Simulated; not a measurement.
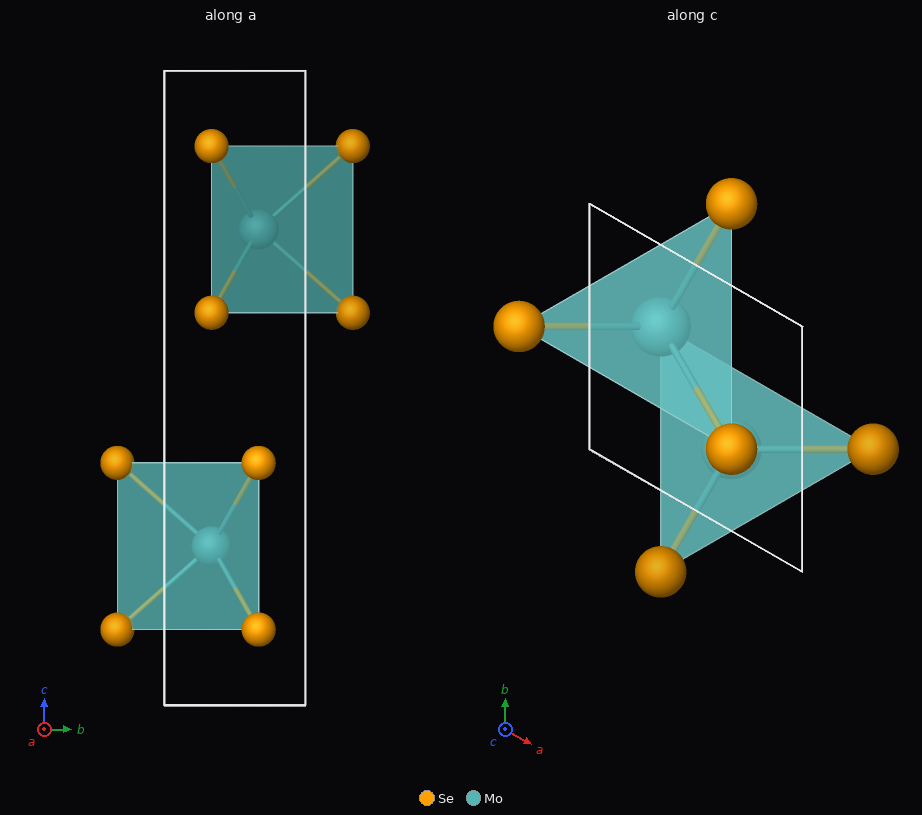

Polyhedral representation of a periodic structure, projected along the a axis and along the c axis. The wireframe shows the unit cell. A few atoms beyond the faces are included.

MoSe2, a = 3.28 Å, b = 3.28 Å, c = 12.74 Å, α = 90.00°, β = 90.00°, γ = 120.00°.

Method used: DFT PBE+D3(BJ), scalar-relativistic, plane waves, PAW. It ran with wavefunction cutoff 420 eV, a 12×12×2 mesh of k-points, Gaussian smearing of 0.02 eV, no spin polarisation.

Question: What does the calculation say: metal or gapped?

Answer: A semiconductor at this level, with a gap of 0.74 eV.

Question: What is the pressure at this volume?

Answer: The computed pressure is 0.0 GPa, close to zero.

Its origin is a structure listed in the Materials Project, with elements exchanged, so it need not be a known form of the compound. Earlier steps of the study may have refined or changed the cell and positions. It went into a calculation with the program.

The run behind this (6 atoms in its input, 2 SCF iterations) took 29 s (wall time) on one thread of Intel Xeon Platinum 8488C (Sapphire Rapids), with a peak memory of 0.54 GiB. The host was shared, and the program was a development build.
